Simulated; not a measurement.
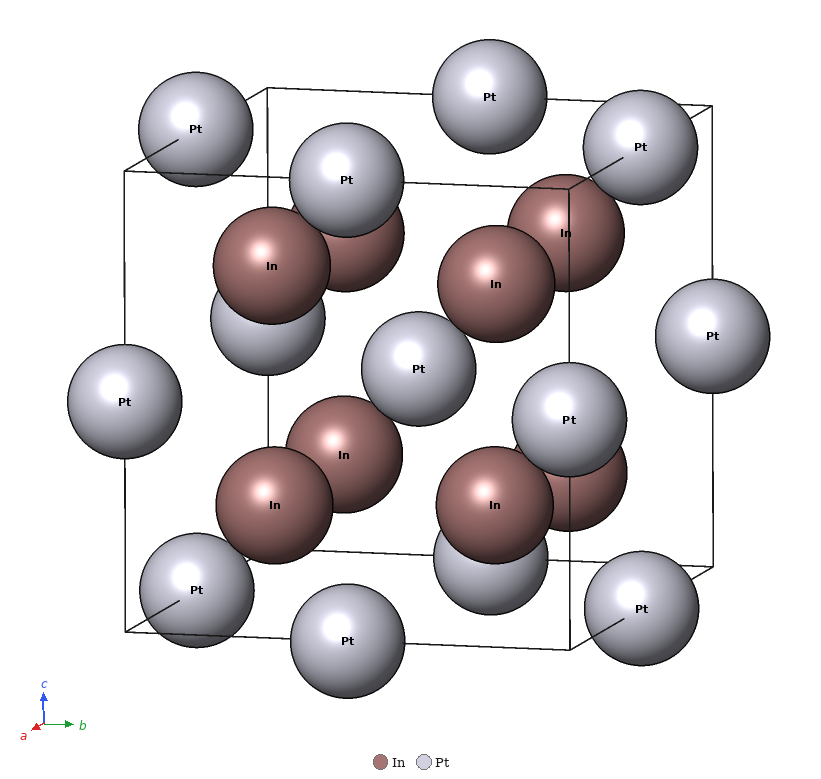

An orthographic spheres-only view of the structure, slightly off an axis. Lines trace the edges of the drawn cell (a repeat of the simulation cell).

Lattice: a = 6.12 Å, b = 6.14 Å, c = 6.16 Å, α = 88.81°, β = 89.56°, γ = 89.56°.

### What is the formula unit?

In2Pt. The cell holds 8 In, 4 Pt, counting shared atoms by their share.

### Which ideal structure underlies this cell?

It is a distorted form of a face-centred cubic structure, space group Fm-3m (No. 225) within 0.25 Å: fluorite (CaF₂ type).

Origin of the cell: a structure as deposited in the Crystallography Open Database. The cell was then strained or its atoms displaced on purpose. It was run through an electronic-structure code as a DFT input.

At this level of theory the run's own cell isn't at rest (compressed, at 23 GPa and force components up to 0.8 eV/Å), so its distances can differ from those at equilibrium, the more so the softer the solid.

The PBE single point behind this (3 atoms in its input) took 1.9 min of wall time on one thread (processor not recorded). The program was a development build.
